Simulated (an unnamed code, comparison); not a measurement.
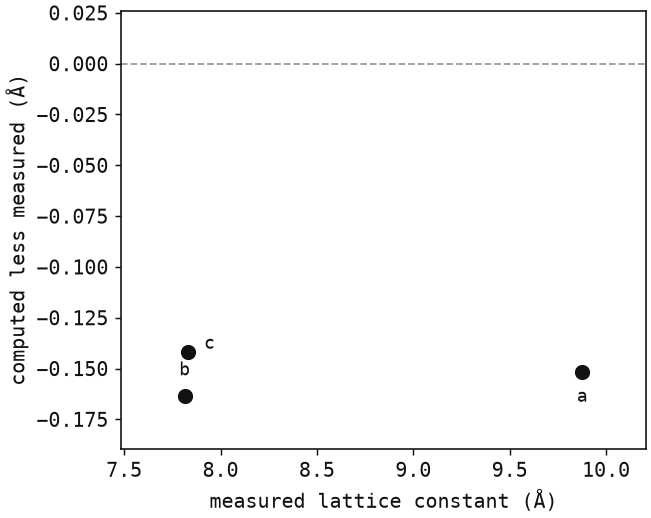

Figure. Comparison of calculated and measured values of the lattice constant for FeSi₂ (beta, orthorhombic), space group Cmce (No. 64). The deviations are plotted against the measured values.

The measurement: powder XRD, Rietveld refinement; powder.

The mean deviation, computed less measured, is −0.152 Å and the mean absolute deviation 0.152 Å; every computed value is too low. The values, computed (measured): a 9.725 (9.877); b 7.650 (7.814); c 7.688 (7.830).

How it was computed, with the unnamed code: density functional and related methods for the ideal system with static nuclei, beside a published experiment.

| setting | value |
| --- | --- |
| method | LDA |
| wave cutoff | 420 eV |
| k mesh | 6x6x4 |

Notes kept with the whole set of runs made for this paper; some concern runs or levels that aren't shown here:
- Plain PBE (with or without D3, U or spin-orbit coupling) is not among the levels shown.
- r2SCAN is not among the levels shown.

Cost: 5 of the runs behind this (unnamed code; inputs of 24 atoms) took 10 s to 1.7 min of wall time each (median 63 s), on 8 threads of Intel Xeon Platinum 8259CL (Skylake/Cascade Lake) or Intel Xeon at 2.5 GHz (Skylake/Cascade Lake). The hosts were shared with other jobs. The unnamed code was a development build.
